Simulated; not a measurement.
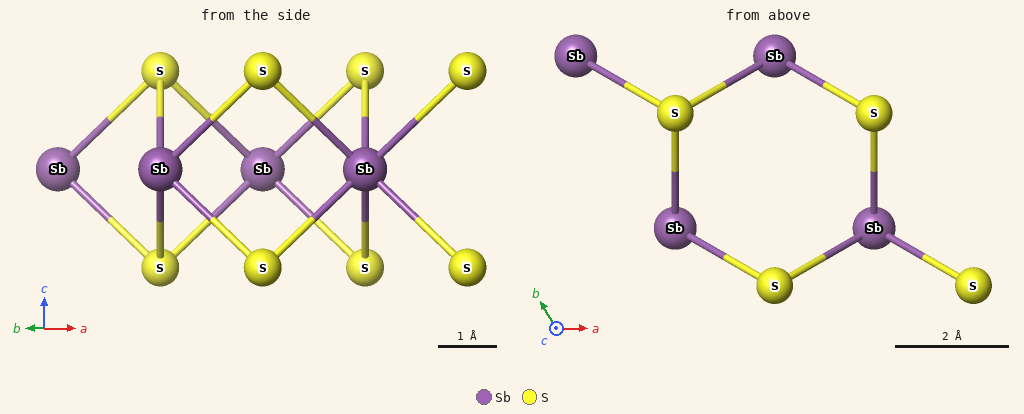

A ball-and-stick picture of a periodic sheet, seen from the side and from above. The surface normal points up in side views; the vacuum is left out. 2×2 cells are drawn in the plane, with atoms at the edges repeated.

The cell holds 1 Sb, 2 S.

Q: Name the terminations.

A: The top face ends in S, the bottom face in S. The two faces are alike.

Q: How far apart are the outermost atoms along the normal?

A: About 3.4 Å from the lowest to the highest atom.

Q: How are the atomic planes stacked?

A: Three planes: S / Sb / S.

Q: What does the bonding look like?

A: About every Sb there are six S in a trigonal prismatic arrangement at about 2.7 Å. Each S is bonded to three Sb in a trigonal pyramidal arrangement at about 2.7 Å. The contacts within bonding distance build SbS2 layers parallel to the surface.

Provenance: a structure listed in the Materials Project, with elements exchanged, so it need not be a known form of the compound. The geometry was optimised with DFT PBEsol, scalar-relativistic, plane waves, PAW.

Time and hardware: a run of the PBEsol cell relaxation behind this (3 atoms in its input) needed 65 s (wall time) on one thread of Arm Neoverse V2, with a peak memory of 0.47 GiB. The host was shared, and the program was a development build.
